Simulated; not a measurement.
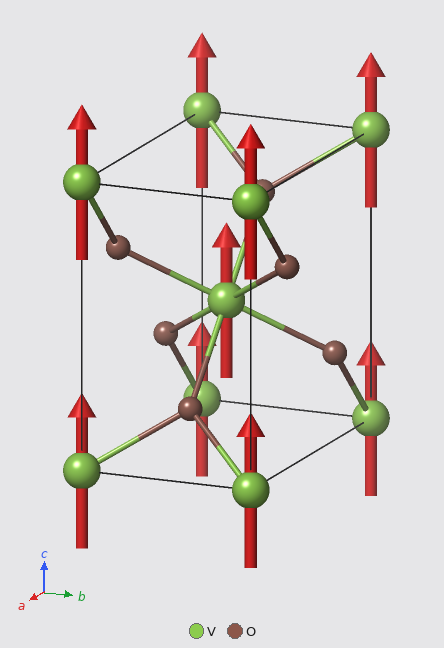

We look at a ball-and-stick model of the crystal slightly off an axis. Atoms at the boundary of the simulation cell (the box) are drawn once for each face, edge or corner they touch. Arrows are the site magnetic moments above 0.25 μB (those induced on non-metal atoms are left out); longer means larger, and red and blue are up and down (without spin-orbit coupling the axis itself is arbitrary).

This is the state reached for VO2. Calculation details: unnamed code, DFT PBE, scalar-relativistic, plane waves, PAW; 420 eV cutoff, an 8×12×8 grid in reciprocal space, Gaussian smearing of 0.1 eV, collinear spins.

**Describe the spin arrangement.**

Ferromagnetic (within this cell). Site moments: 2 V +0.8 μB. The net spin moment of the whole cell is 2.0 μB, including what lies between the atoms and on sites without an arrow.

The model was built from an entry, possibly a prediction, of the Crystallography Open Database. It was relaxed at fixed volume with the program, DFT PBE, scalar-relativistic, plane waves, PAW.

At this level of theory the cell isn't at rest (stretched, at -6 GPa), so its distances can differ from those at equilibrium, the more so the softer the solid, and its magnetic state may change on relaxation.

Time and hardware: the PBE fixed-volume relaxation behind this (6 atoms in its input) took 2.7 min (wall time) on one thread of Intel Xeon Platinum 8488C (Sapphire Rapids), with a peak memory of 0.94 GiB. Command: `dft run input.yaml --threads 1 --pin off --max-ram 2560MiB --backend cpu --events-out ev --progress --plain --runs-dir out`. The host was shared, so the time is rough. The program was a development build.
